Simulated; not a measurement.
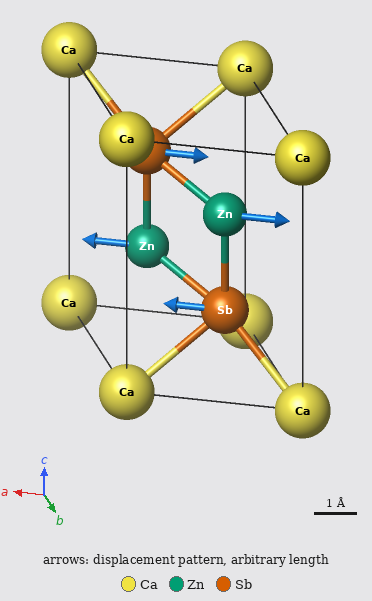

The lowest optical mode of crystalline CaZn₂Sb₂, space group P-3m1 (No. 164), at the zone centre. Displacements are drawn as blue arrows; their common scale and sign are arbitrary. Style: ball-and-stick. Shown: the cell of the calculation, from a free direction.

These are results of DFT LDA, scalar-relativistic, plane waves, PAW, not measurements. Settings: plane-wave cutoff 420 eV; k-point mesh 12 × 12 × 6; occupations fermi dirac; smearing width 0.15 eV; no spin polarisation.

The frequencies depend somewhat on the k-mesh and the smearing.

Is the structure stable against all modes at this point?

Answer. Yes: this softest mode has a real frequency, and so have all others here. That speaks for this wave vector alone: the rest of the zone isn't judged here. This is the E_g mode (doubly degenerate; one member of the set is drawn) at 1.26 THz, the lowest optical level, Raman-active by symmetry. The Ca atoms stay at rest; atoms of one kind move against one another, with no net shift of any sublattice; the kinetic energy is shared as Sb 60 %, Zn 40 %.

Cost: the LDA phonon run behind this needed 5.2 min of wall time on 2 threads of Intel Xeon Platinum 8488C (Sapphire Rapids), with a peak memory of 3.7 GiB. Launch command: `dft run input.yaml --threads 2 --pin off --max-ram 6144MiB --backend cpu --events-out ev --progress --plain --runs-dir out`. The host was shared, so the time is rough. The program was a development build.
